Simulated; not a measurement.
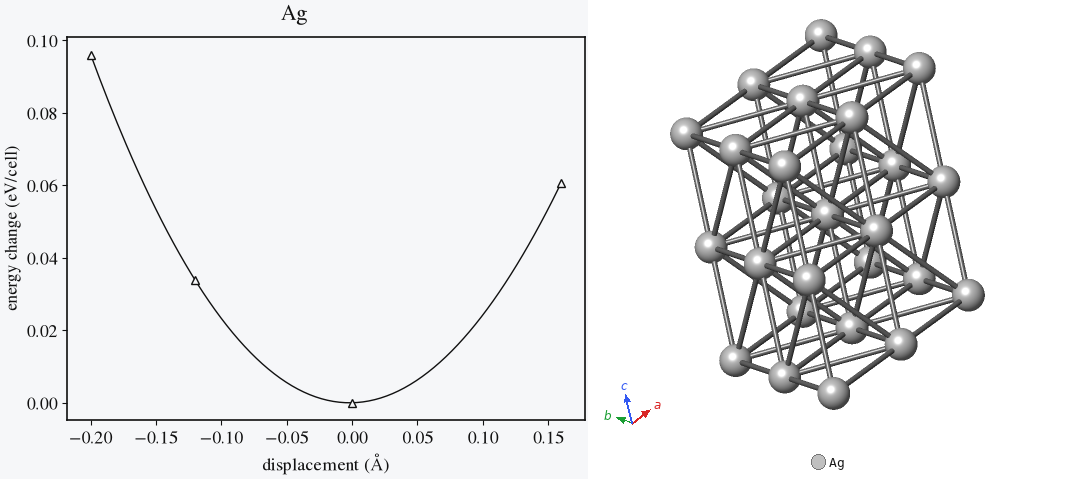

The figure shows the energy change against displacement for Ag, space group Fm-3m (No. 225). The cell is drawn beside the plot.

Starting cell:
```
CELL_PARAMETERS angstrom
-4.14719 4.14719 0.00000
-4.14719 0.00000 4.14719
0.00000 4.14719 4.14719
ATOMIC_POSITIONS crystal
Ag 0.00000 0.00000 0.00000
Ag 0.50000 0.00000 0.00000
Ag 0.00000 0.50000 0.00000
Ag 0.00000 0.00000 0.50000
Ag 0.50000 0.50000 0.00000
Ag 0.50000 0.00000 0.50000
Ag 0.00000 0.50000 0.50000
Ag 0.50000 0.50000 0.50000
```

How it was computed, with an electronic-structure code: one atom of a crystal moved along a line, all else fixed, by plane-wave density functional theory with PAW datasets, free energies less that of the undisturbed cell, pressure positive in compression; scalar-relativistic. Level: PBE, no spin polarisation.

wave cutoff 420 eV; k mesh 12×12×12; occupations Gaussian; smearing width 0.15 eV; k shift (0, 0, 0) (mesh steps); start relaxed; moved atom 1; direction (0.7071, −0.7071, 0) (Cartesian unit vector).

From this curve and the settings, what does the calculation give for the force along the direction (sum over moved atoms) and pressure at the same points?

The force along the direction (sum over moved atoms) falls from 1.00 eV/Å at displacement −0.20 Å to −0.78 eV/Å at 0.16 Å, and changes sign near 0.00 Å. The pressure goes from 0.484 GPa at displacement −0.20 Å to 0.310 GPa at 0.16 Å, not monotonically, with a low of 0.006 GPa at 0.00 Å.

```
displacement (Å)  force along the direction (sum over moved atoms) (eV/Å)  pressure (GPa)
           -0.20                                                     1.00           0.484
           -0.12                                                     0.57           0.176
            0.00                                                     0.00           0.006
            0.16                                                    -0.78           0.310
```

Time and hardware: 4 of the runs behind this (PBE single point; inputs of 8 atoms) took 59 s to 3.6 min of wall time each, on one thread of Arm Neoverse V2 or Intel Xeon Platinum 8488C (Sapphire Rapids). Launch command: `dft run input.yaml --threads 1 --pin off --max-ram 2560MiB --backend cpu --events-out ev --progress --plain --runs-dir out`. The hosts were shared, and the program was a development build.
